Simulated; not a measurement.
## Electronic structure of VW$_{7}$O$_{24}$ (cell with a defect) in real space

Input file:

```
crystal:
  lattice:
    - [0.0, 0.0, 7.654393268]
    - [0.0, -7.654393268, 3.827196634]
    - [7.654393268, 0.0, 3.827196634]
  atoms:
    - { symbol: V, position: [0.0, 0.0, 0.0], spin: 2.0 }
    - { symbol: W, position: [0.5, 0.0, 0.0] }
    - { symbol: W, position: [0.75, 0.5, 0.0] }
    - { symbol: W, position: [0.25, 0.5, 0.0] }
    - { symbol: W, position: [0.75, 0.0, 0.5] }
    - { symbol: W, position: [0.25, 0.0, 0.5] }
    - { symbol: W, position: [0.0, 0.5, 0.5] }
    - { symbol: W, position: [0.5, 0.5, 0.5] }
    - { symbol: O, position: [0.75, 0.0, 0.0] }
    - { symbol: O, position: [0.25, 0.0, 0.0] }
    - { symbol: O, position: [0.5, 0.5, 0.0] }
    - { symbol: O, position: [0.0, 0.5, 0.0] }
    - { symbol: O, position: [0.5, 0.0, 0.5] }
    - { symbol: O, position: [0.0, 0.0, 0.5] }
    - { symbol: O, position: [0.75, 0.5, 0.5] }
    - { symbol: O, position: [0.25, 0.5, 0.5] }
    - { symbol: O, position: [0.625, 0.25, 0.5] }
    - { symbol: O, position: [0.125, 0.25, 0.5] }
    - { symbol: O, position: [0.375, 0.75, 0.5] }
    - { symbol: O, position: [0.875, 0.75, 0.5] }
    - { symbol: O, position: [0.375, 0.25, 0.0] }
    - { symbol: O, position: [0.875, 0.25, 0.0] }
    - { symbol: O, position: [0.625, 0.75, 0.0] }
    - { symbol: O, position: [0.125, 0.75, 0.0] }
    - { symbol: O, position: [0.125, 0.5, 0.25] }
    - { symbol: O, position: [0.625, 0.5, 0.25] }
    - { symbol: O, position: [0.875, 1.0, 0.25] }
    - { symbol: O, position: [0.375, 1.0, 0.25] }
    - { symbol: O, position: [0.875, 0.5, 0.75] }
    - { symbol: O, position: [0.375, 0.5, 0.75] }
    - { symbol: O, position: [0.125, 1.0, 0.75] }
    - { symbol: O, position: [0.625, 1.0, 0.75] }
  host:
    lattice:
      - [3.827196634, 0.0, 0.0]
      - [0.0, 3.827196634, 0.0]
      - [0.0, 0.0, 3.827196634]
    atoms:
      - { symbol: W, position: [0.0, 0.0, 0.0] }
      - { symbol: O, position: [0.0, 0.0, 0.5] }
      - { symbol: O, position: [0.0, 0.5, 0.0] }
      - { symbol: O, position: [0.5, 0.0, 0.0] }
basis:
  ecutwfc: 420
  xc_grid: 2
kpoints:
  mp_grid: { grid: [2, 2, 2], shift: [0.0, 0.0, 0.0] }
hamiltonian:
  xc: pbe
  hubbard:
    sites: [{ species: V, l: d, u_eff: 3.25 }, { species: W, l: d, u_eff: 6.2 }]
scf:
  occupations: { method: gaussian, width: 0.01 }
output:
  forces: true
  stress: false
  eigenvalues: true
  populations: true
  charged_corrections: { defect_position: [0.0, 0.0, 0.0] }
  write_density: true
  write_potential: true
  elf: true
  volumetric_format: npy
magnetization:
  spin_polarized: true
relax:
  adjacent_minimum: "off"
  f_tol: 0.025
  max_steps: 45
```

Command:

```sh
dft run input.yaml --threads 4 --pin off --max-ram 6144MiB --backend cpu --events-out ev --progress --plain --runs-dir out
```

The fields are those of the relaxed geometry.

Hubbard U of 3.25 eV on V d and 6.2 eV on W d only; spin-polarised.

Computed with an electronic-structure code, DFT PBE+U, scalar-relativistic, plane waves, PAW.

The density is the valence pseudo-density of a PAW calculation; it isn't the true density close to the nuclei.

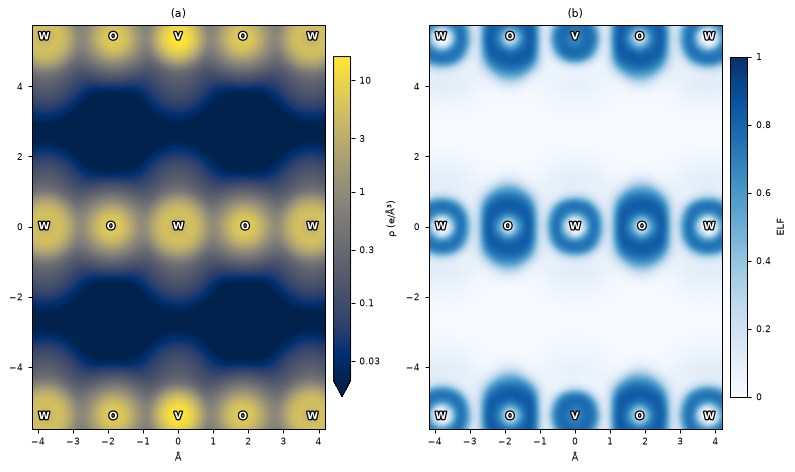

Figure 1. (a) valence charge density (pseudo); (b) electron localisation function on the (011̄) plane of the calculation cell.

Q: Interpret the plot.

A:
- The plane passes through V, W and O nuclei.
- V–O (1.85 Å): the density is about 0.91 e/Å³ at the midpoint; the ELF peaks at about 0.85 in the valence shell of O, 0.6 Å from its nucleus, and is about 0.20 at the midpoint: no localised pair shows between them.
- W–O (1.91 Å): the density is about 1.1 e/Å³ at the midpoint; the ELF peaks at about 0.80 in the valence shell of O, 0.6 Å from its nucleus, and drops to about 0.25 between the two atoms.
- W–O (1.98 Å): ρ is about 0.93 e/Å³ halfway; the ELF peaks at about 0.80 in the valence shell of O, 0.6 Å from its nucleus, and drops to about 0.25 between the two atoms.
- The density dies away to nearly zero in the voids.
- The features right at V and W lie inside the PAW spheres, where the map follows smoothed inner orbitals and isn't to be read closely.

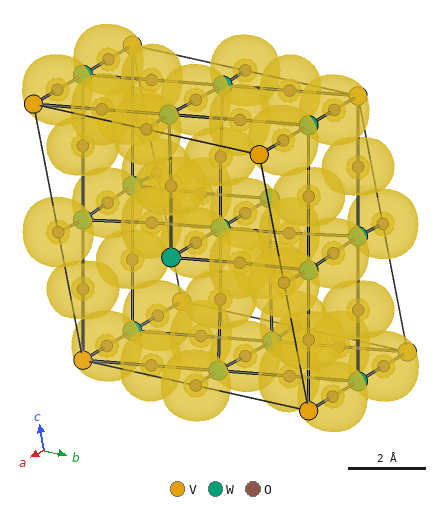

Figure 2. Isosurface of the ELF at 0.65 (yellow), seen slightly off an axis. Core shells and regions of very low density are left out. Sticks mark near contacts.

Q: What do the ELF domains correspond to?

A: The ELF exceeds this value in 24 regions wrapped around O (the valence shell of each), counted in one cell of 32 atoms. Any copies at cell faces, edges or corners count once. Profiles from the grid: W–O (1.86 Å): the ELF peaks at about 0.80 in the valence shell of O, 0.5 Å from its nucleus, and drops to about 0.25 between the two atoms.

Q: Metal or insulator at this level of theory?

A: It has no gap at the Fermi level at this level of theory.
